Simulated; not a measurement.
## Lu: 5 runs along one coordinate

System: Lu (P6₃/mmc, 2 atoms in the cell).
Method: Kohn-Sham DFT of a periodic cell, PBEsol, all-electron LAPW, scalar-relativistic, no spin polarisation.

The 5 runs differ only in the geometry, by a strain of the cell at fixed fractional positions. Against run 3, the strain is εxx = η and εyy = η. The structure derives from an entry of the Crystallography Open Database.

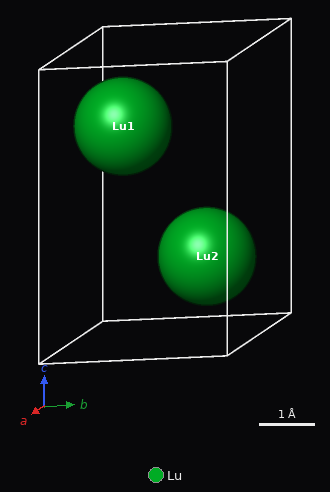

Figure 1. The structure of run 3 (spheres-only view of the cell of the calculation, seen slightly off an axis; atoms are numbered from 1 in the order of the input).

**Input of run 3**
```yaml
crystal:
  lattice:
    - [3.5031, 0.0, 0.0]
    - [-1.75155, 3.033773592, 0.0]
    - [0.0, 0.0, 5.5509]
  atoms:
    - { symbol: Lu, position: [0.6666666667, 0.3333333333, 0.75] }
    - { symbol: Lu, position: [0.3333333333, 0.6666666667, 0.25] }
kpoints:
  mp_grid: { grid: [9, 9, 5] }
scf:
  occupations: { method: fermi_dirac, width: 0.05 }
hamiltonian:
  xc: pbesol
  pseudopotentials: { kind: all_electron, lapw: { basis_error: 0.001 } }
output:
  forces: true
  stress: true
  eigenvalues: true
```

Command:
```bash
dft run input.yaml --threads 1 --pin off --max-ram 3072MiB --backend cpu --events-out ev --progress --plain --runs-dir out
```

Lattice vectors (Å) and fractional positions of run 3:
```
   3.503100    0.000000    0.000000
  -1.751550    3.033774    0.000000
   0.000000    0.000000    5.550900
Lu  0.666667  0.333333  0.750000
Lu  0.333333  0.666667  0.250000
```

Run 4 differs from it as follows:
```diff
-    - [3.5031, 0.0, 0.0]
-    - [-1.75155, 3.033773592, 0.0]
+    - [3.573162, 0.0, 0.0]
+    - [-1.786581, 3.0944490638, 0.0]
```

**Results, with one run withheld**

```tsv
run	strain parameter η (%)	free energy per atom, from the lowest run given (meV)	pressure (GPa)
1	−4.0000	5.86	0.71
2	−2.0000	0.00	−1.29
3	0.0000	11.58	−3.03
4	2.0000	?	?
5	4.0000	79.80	−5.72
```

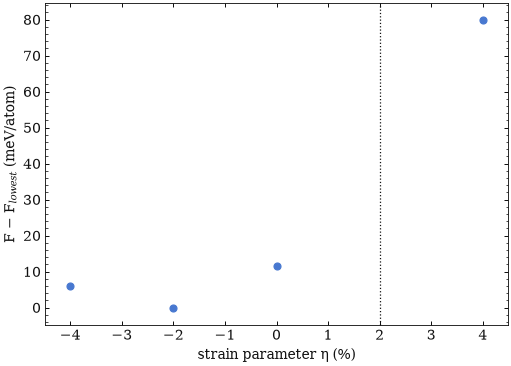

Figure 2. Free energy per atom of the runs given; the dotted line marks run 4.

What should run 4 give?

A quadratic polynomial in the coordinate, fitted to the 4 runs given, misses them by at most 0.53 meV per atom. With x = η + 0.5000, it reads F = 7.0397 + 7.3018 x + 1.9737 x² (meV per atom). At run 4 it gives 37.63 meV per atom, and the run itself gives 38.81. The fit has its minimum at η = −2.3498 %.

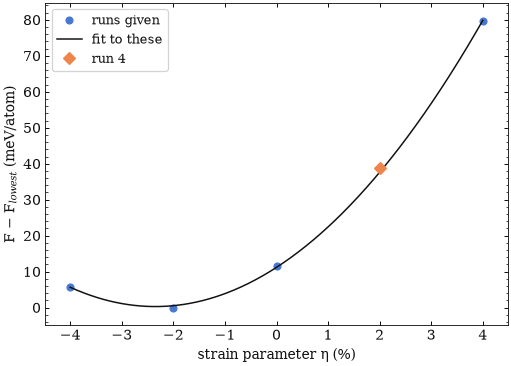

Figure 3. The fit and the withheld run.

**Output, shortened to warnings, some set-up lines, iterations and results (run 4)**
```
Basis set: ecut = 169.38448820151157 eV, 311 PW (Γ), exchange–correlation at level 2
Symmetry: 24 space group operations
k-points: 36 of 405
Initial density: superposition of atomic densities (chi_scale 0.1, normalization cell)
[...]
SCF iter   1: F=—  HF=-792244.328464 eV  |F-HF|=—  |Δ(HF+E_count)|=         —  Δρ=1.22e-2  dr2=9.64e-2  ethr=1.37e-4  ⟨swp⟩=2.9  Hψ=9536  notcnv=0
SCF iter   2: F=—  HF=-792244.246006 eV  |F-HF|=—  |Δ(HF+E_count)|=   8.25e-2  Δρ=7.44e-3  dr2=4.06e-2  ethr=1.37e-4  ⟨swp⟩=2.0  Hψ=4863  notcnv=0
SCF iter   3: F=—  HF=-792244.200005 eV  |F-HF|=—  |Δ(HF+E_count)|=   4.60e-2  Δρ=6.52e-3  dr2=3.23e-2  ethr=5.81e-5  ⟨swp⟩=2.0  Hψ=4674  notcnv=0
SCF iter   4: F=—  HF=-792244.191772 eV  |F-HF|=—  |Δ(HF+E_count)|=   8.23e-3  Δρ=4.08e-3  dr2=1.39e-2  ethr=4.61e-5  ⟨swp⟩=2.0  Hψ=4333  notcnv=0
SCF iter   5: F=—  HF=-792244.190749 eV  |F-HF|=—  |Δ(HF+E_count)|=   1.02e-3  Δρ=1.34e-3  dr2=1.77e-3  ethr=1.99e-5  ⟨swp⟩=2.0  Hψ=4573  notcnv=0
SCF iter   6: F=—  HF=-792244.190835 eV  |F-HF|=—  |Δ(HF+E_count)|=   8.62e-5  Δρ=3.01e-4  dr2=8.48e-5  ethr=1.21e-7  ⟨swp⟩=2.0  Hψ=7800  notcnv=0
SCF iter   7: F=—  HF=-792244.190835 eV  |F-HF|=—  |Δ(HF+E_count)|=   8.38e-8  Δρ=8.01e-5  dr2=5.72e-6  ethr=1.21e-7  ⟨swp⟩=2.0  Hψ=4681  notcnv=0
SCF iter   8: F=—  HF=-792244.190835 eV  |F-HF|=—  |Δ(HF+E_count)|=   6.27e-7  Δρ=1.62e-5  dr2=2.24e-7  ethr=8.17e-9  ⟨swp⟩=2.0  Hψ=4681  notcnv=0
SCF iter   9: F=-792244.190835 eV  HF=-792244.190835 eV  |F-HF|=6.40e-9  |Δ(HF+E_count)|=   2.25e-8  Δρ=4.57e-6  dr2=1.91e-8  ethr=3.20e-10  ⟨swp⟩=2.0  Hψ=4681  notcnv=0
SCF 1 converged in 9 iterations: F = -792244.190835 eV  dr2 = 1.91e-8
SCF converged after 9 iterations
Free energy (F): -792244.190835 eV
Harris-Foulkes:  -792244.190835 eV  (|F-HF|=6.40e-9)
Internal energy: -792244.159649 eV  (E = F + TS)
E sigma→0 (E₀):  -792244.175242 eV
Entropy (-TS):   -0.031186 eV (-15.593 meV/atom)
Fermi energy:    14.005236 eV
--- Per-component energies (eV) ---
  E_band       = -3455.096955
  E_kinetic    = 878669.269827
  E_xc         = -16172.324778
  E_electrostatic = -1654741.104698  (all electrons and nuclei)
  E_smearing   = -0.031186  (= −TS)
  E_closure    = 0.000000  (closes the sum)
  E_atoms      = -792234.430789  (free atoms, spherical and without spin; not in F)
  Σ components = -792244.190835   (vs F -792244.190835, Δ=0.00e0)
  Basis errors (estimates in eV, not in F): energy 2.1e-4 per atom: plane waves 1.9e-4 (9.7e-5 summed), levels above the bands 2.7e-47, relativity 2.9e-8, radial functions 2.3e-5, core shells 1.6e-8; eigenvalues (radial functions only) 9.6e-7; not estimated: angular momenta, meshes, grids; target …
--- Forces (eV/Å), atoms counted from 1 ---
  atom   1  Lu    -0.00000000     0.00000000     0.00000000
  atom   2  Lu    -0.00000000    -0.00000000     0.00000000
  max |Σ_I F_I| component: 5.55e-17 eV/Å
--- Stress (GPa, compression-positive) ---
       -4.577680      -0.000000       0.000000
       -0.000000      -4.577680       0.000000
        0.000000       0.000000      -4.333134
  P = ⅓ Tr σ = -4.4962 GPa (-44.962 kbar)
```

Time and hardware: 5 timed runs behind this (PBEsol single point; inputs of 2 atoms) took 14 to 15 s of wall time each (median 14 s), on one thread of Arm Neoverse V1. The hosts were shared, and the program was a development build.
